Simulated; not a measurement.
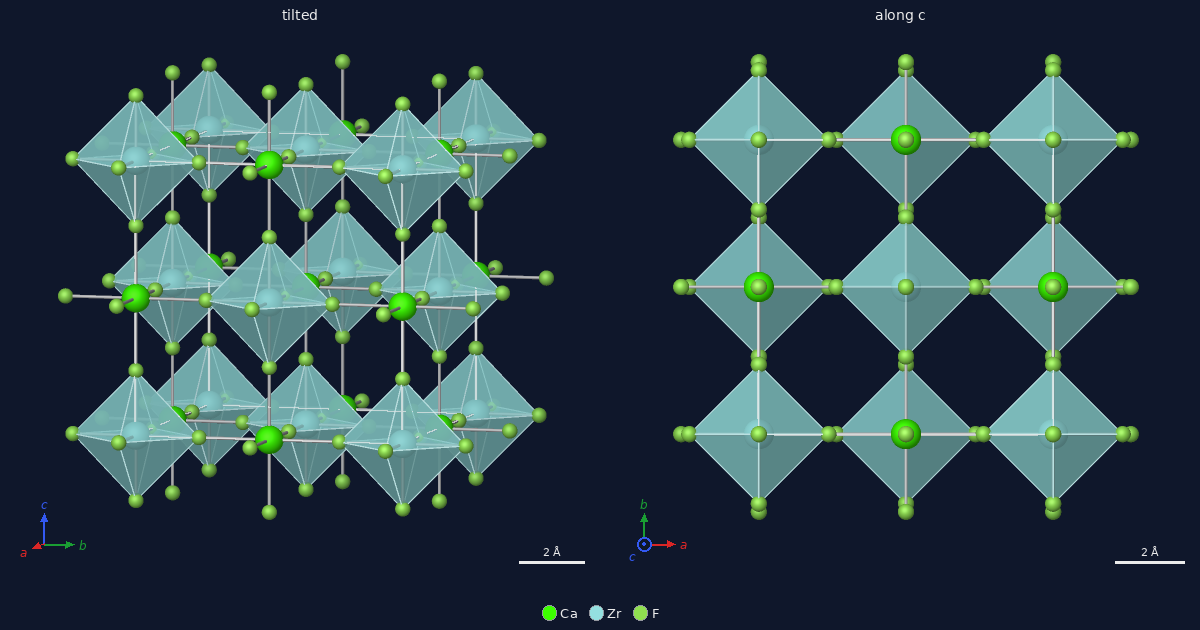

An orthographic polyhedral view of the structure, slightly off an axis and along the c axis. Atoms at the boundary of the conventional unit cell (the box) are drawn once for each face, edge or corner they touch. A few atoms beyond the faces are included.

CaZrF₆, space group Fm-3m (No. 225), a = 8.532 Å, b = 8.532 Å, c = 8.532 Å, α = 90.00°, β = 90.00°, γ = 90.00°. The structure comes from a structure listed in the Materials Project. Earlier steps of the study may have refined or changed the cell and positions. It went into a calculation with the program.

This one geometry was computed with an electronic-structure code (DFT, plane waves, PAW) at five levels of theory: HSE06, r2SCAN, PBE, PBE0 and PBE with spin-orbit coupling. It was relaxed beforehand with r2SCAN.

Q: Which level gives the highest pressure at this volume, and what does that say about its equilibrium volume?

A: Highest: PBE (1.8 GPa) and PBE with spin-orbit coupling (1.8 GPa), which points to the largest equilibrium volume. Lowest, with the smallest volume: HSE06 (-0.1 GPa), r2SCAN (0.0 GPa) and PBE0 (-0.1 GPa). Levels within 0.5 GPa of each other can't be told apart.

Q: How does the band gap change with the level of theory?

A: PBE with spin-orbit coupling: a gap of 6.98 eV, direct; PBE: a gap of 7.02 eV, direct; r2SCAN: a gap of 7.70 eV, direct; HSE06: a gap of 9.26 eV, direct; PBE0: a gap of 10.06 eV, direct.

Q: Collect the results in a table.

A:
| level | cutoff (eV) | k-mesh of the run's cell | gap (eV) | pressure (GPa) |
| --- | --- | --- | --- | --- |
| HSE06 | 420 | 4×4×4 | 9.26 | -0.1 |
| r2SCAN | 500 | 6×6×6 | 7.70 | 0.0 |
| PBE | 420 | 6×6×6 | 7.02 | 1.8 |
| PBE0 | 420 | 4×4×4 | 10.06 | -0.1 |
| PBE with spin-orbit coupling | 420 | 6×6×6 | 6.98 | 1.8 |

Gaps are taken on the k-mesh, the band path or extra points of each run.

Cost: 5 timed runs behind this (inputs of 8 atoms) took 6.2 s to 2.3 min of wall time each (median 35 s), on 4 threads of Arm Neoverse N1. For example: PBE band structure, 6.2 s; r2SCAN single point, 7.8 s; PBE0 single point, 2.2 min; HSE06 single point, 2.3 min. Launch command: `dft run input.yaml --threads 4 --pin off --max-ram 5529MiB --backend cpu --events-out ev --progress --plain --runs-dir out`. Each time covers all that its run computed. The hosts were shared, so the times are rough. The program was a development build.
